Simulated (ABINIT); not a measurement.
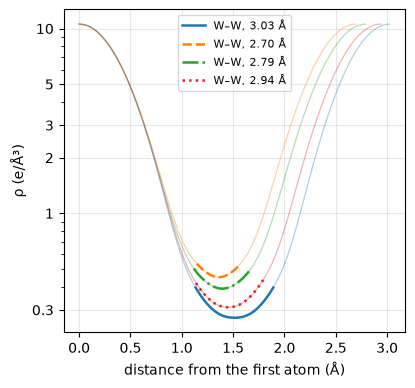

Figure 1: W. Valence charge density (pseudo) along straight lines between neighbouring atoms. Thin, pale parts lie inside the atomic spheres.

Space group Pbcm; a cell that goes back to a database of computed crystals (as listed there, or changed since), not necessarily the ambient phase; computed pressure about −11 GPa in this cell.

The calculation used Kohn-Sham DFT of a periodic cell, PBEsol, JTH PAW PBE v2.0 (ABINIT 10.8.3).

In a PAW calculation such maps are meaningful between the atoms, not at the nuclei.

```
CELL_PARAMETERS angstrom
2.80966 0.00000 0.00000
0.00000 4.86387 0.00000
0.00000 0.00000 4.92370
ATOMIC_POSITIONS crystal
W 0.79317 0.93684 0.75000
W 0.20683 0.43684 0.75000
W 0.20683 0.06316 0.25000
W 0.79317 0.56316 0.25000
```

Q: Compare the contacts.

A: W–W (3.03 Å): the density is about 0.27 e/Å³ at the midpoint.
W–W (2.70 Å): ρ at the midpoint is about 0.45 e/Å³.
W–W (2.79 Å): ρ is about 0.39 e/Å³ halfway.
W–W (2.94 Å): the density is about 0.31 e/Å³ at the midpoint.

The PBEsol band structure behind this (4 atoms in its input) took 3.8 min of wall time on one thread of Arm Neoverse V1. Launch command: `abinit run.abi > log 2>&1`. The host was shared, so the time is rough.
